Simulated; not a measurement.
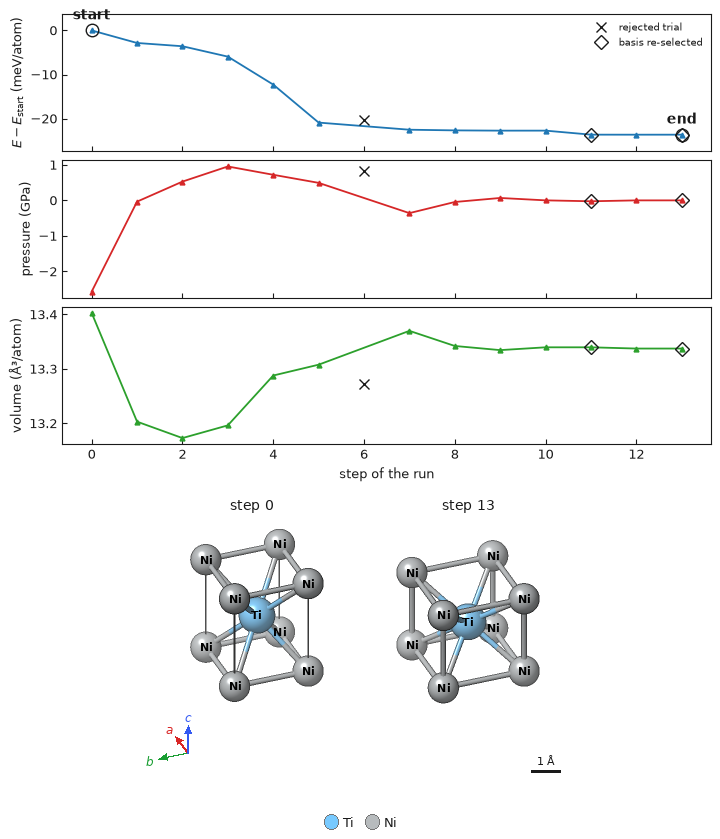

First and last geometry of a relaxation of solid TiNi (set up in P4/mmm), with the history of the run. The picture is a ball-and-stick view of the cell of the calculation, seen from a free direction.

Method: DFT r2SCAN, scalar-relativistic, plane waves, PAW. Settings: plane-wave cutoff 500 eV; k-point mesh 16 × 16 × 12; occupations gaussian; smearing width 0.1 eV; collinear spin; cell and atoms relaxed; force threshold 0.005 eV/Å; at most 80 steps.

What do the curves and the structures tell?

It converged. The atoms keep their places relative to the cell (all moves are under 0.005 Å). Cell: a = b 2.736 → 3.003 Å (+9.8 %), c 3.581 → 2.959 Å (−17.4 %). Volume −0.5 %. Some distances before and after: Ni–Ni 3.581 → 2.959 Å, Ti–Ti 3.581 → 2.959 Å, Ni–Ni 2.736 → 3.003 Å, Ti–Ti 2.736 → 3.003 Å. The space group stays P4/mmm (No. 123). Over 10 accepted moves (13 points after the start) the energy falls by 23.6 meV per atom. All forces vanish by symmetry, so only the cell relaxes. The pressure goes from −2.57 to 0.00 GPa. The line search rejected the trial step at point 6 of the run, counted from 0. At 2 points the geometry stayed and the basis and grid were re-selected for the new cell (energy shift of 0.9 meV per atom at most each time). The program noted that the starting moments weren't kept. The run took about 17 core-minutes on a shared host.
